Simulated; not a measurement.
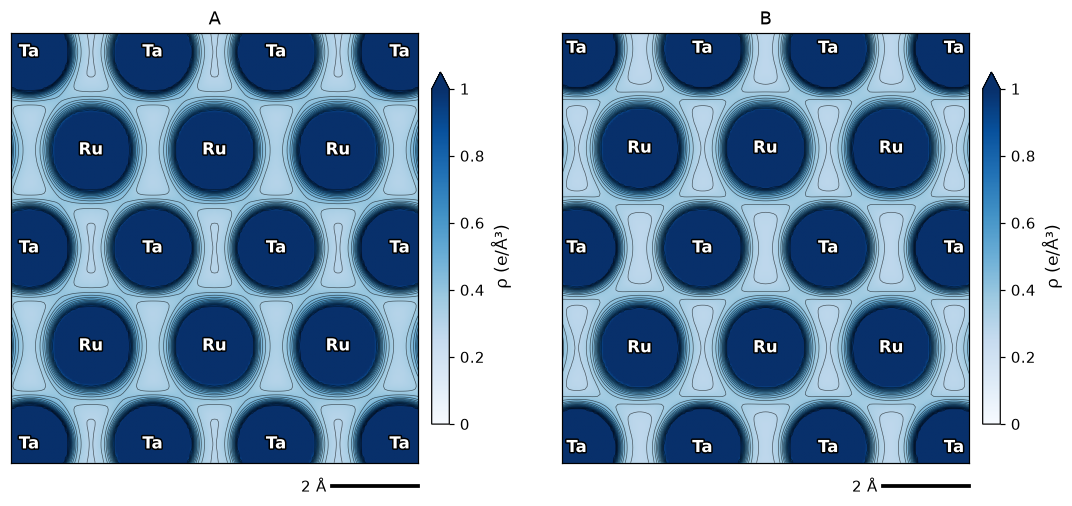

TaRu. The valence charge density (pseudo) of two cells that differ in size, on the (101̄) plane of each (indices in the axes of the calculation cell), at one length scale and on one colour scale: B has 15.5 Å³ an atom and A 14.7.

All numbers below come from DFT PBEsol, scalar-relativistic, plane waves, PAW.

Core electrons are frozen (PAW), and the valence fields are smoothed inside the atomic spheres.

**What does the compression do to the bonding and the properties?**

From the larger cell to the smaller, the shortest Ru–Ru contact goes from 2.93 to 2.88 Å, and the density at its midpoint from 0.3 to 0.32 e/Å³; Ta–Ta goes from 2.93 to 2.88 Å, and the density at its midpoint from 0.27 to 0.3 e/Å³; Ta–Ru goes from 2.75 to 2.70 Å, and the density at its midpoint from 0.37 to 0.4 e/Å³; the pressure goes from 0.6 to 17 GPa.

Timing: of two timed runs behind this (PBEsol single point; inputs of 2 atoms), the shorter took 24 s of wall time and the longer 26 s, on one thread of Arm Neoverse N1. The hosts were shared, so the times are rough. The program was a development build.
